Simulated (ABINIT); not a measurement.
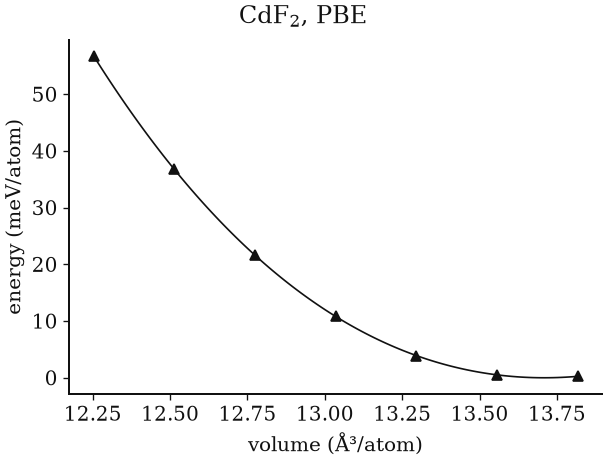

Plotted: energy against volume for CdF₂, space group Fm-3m (No. 225).

Starting cell:
```
CELL_PARAMETERS angstrom
0.00000 2.69400 2.69400
2.69400 0.00000 2.69400
2.69400 2.69400 0.00000
ATOMIC_POSITIONS crystal
Cd 0.00000 0.00000 0.00000
F 0.75000 0.75000 0.75000
F 0.25000 0.25000 0.25000
```

Method: plane-wave DFT, no spin polarisation; energies at scaled volumes of the given cell, shape and fractions fixed, counted from the fit's minimum, third-order Birch-Murnaghan fit (ABINIT 10.8.3). Level: PBE.

```json
{"setting": "k mesh", "value": "9×9×9"}
{"setting": "occupations", "value": "Fermi–Dirac"}
{"setting": "smearing width", "value": "0.05 eV"}
{"setting": "potentials", "value": "JTH PAW PBE v2.0"}
{"setting": "wave cutoff", "value": "625.9 eV"}
{"setting": "program settings", "value": "ecut fine grid 1224.51 eV"}
```

This calculation gives: equilibrium volume 13.71 Å³/atom and bulk modulus 95.1 GPa.

Now Cd is replaced by Ca on all its sites, which gives CaF₂ in the same structure. The second calculation uses k mesh 8×8×8. What happens?

The equilibrium volume rises from 13.71 to 13.94 Å³/atom (+1.7 %) and the bulk modulus falls from 95.1 to 75.8 GPa (−20 %).

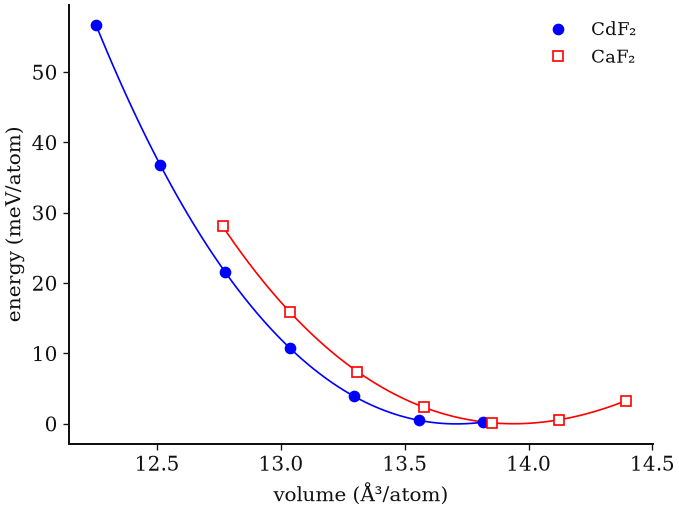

The two results together.

For both, limits of the calculation: pressures at fixed basis lie under the slope of the energies.

V0 and the bulk modulus come from third-order Birch–Murnaghan fits.

Of two timed runs behind this (PBE equation of state; inputs of 3 atoms), the shorter took 2.1 min of wall time and the longer 3.3 min, on one thread of Arm Neoverse V1 or Arm Neoverse V2. Launch command: `abinit run.abi > log 2>&1`. The hosts were shared with other jobs.
